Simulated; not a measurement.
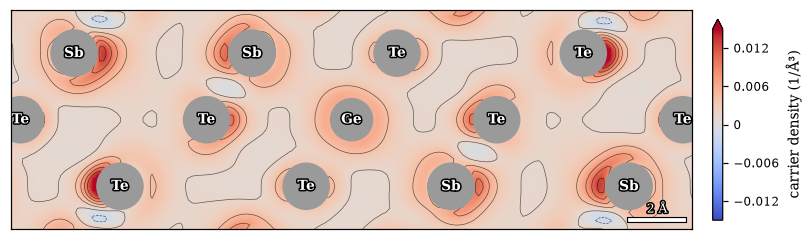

*GeSb₄Te₇. Where the extra electron sits when 0.5 electron is added to the 12-atom cell of the calculation (uniform compensating background, atoms fixed); the change of density for each carrier, counted positive where the carrier is: a map on the (110) plane of the conventional cell, with grey discs over the atomic cores. Cores are masked to 0.8 Å (Ge), 0.9 Å (Sb) and 0.9 Å (Te).*

Space group P-3m1. The cell comes from a database of computed structures, not from a measurement.

These are results of an electronic-structure code, DFT PBE, scalar-relativistic, plane waves, PAW, not measurements.

In a PAW calculation such maps are meaningful between the atoms, not at the nuclei.

Describe the change of density.

Summed over atomic cells sized by the Bader volumes, the added electron divides as Te about 60 %, Sb about 30 % and Ge little; these cells fill under 10 % (Ge), 25 % (Sb) and 70 % (Te) of the volume, so no element is strongly preferred. Over the whole cell, outside the cores, it is densest 1.0 Å from a tellurium nucleus. The counter-flow of charge adds up to under 0.1 e for each carrier. These are shares of the net change, screening included; the states that take the carrier can be more concentrated.

Run times: 38 s (electron) and 40 s (base cell), on 2 threads of Intel(R) Xeon(R) 6975P-C (Granite Rapids) (shared host).
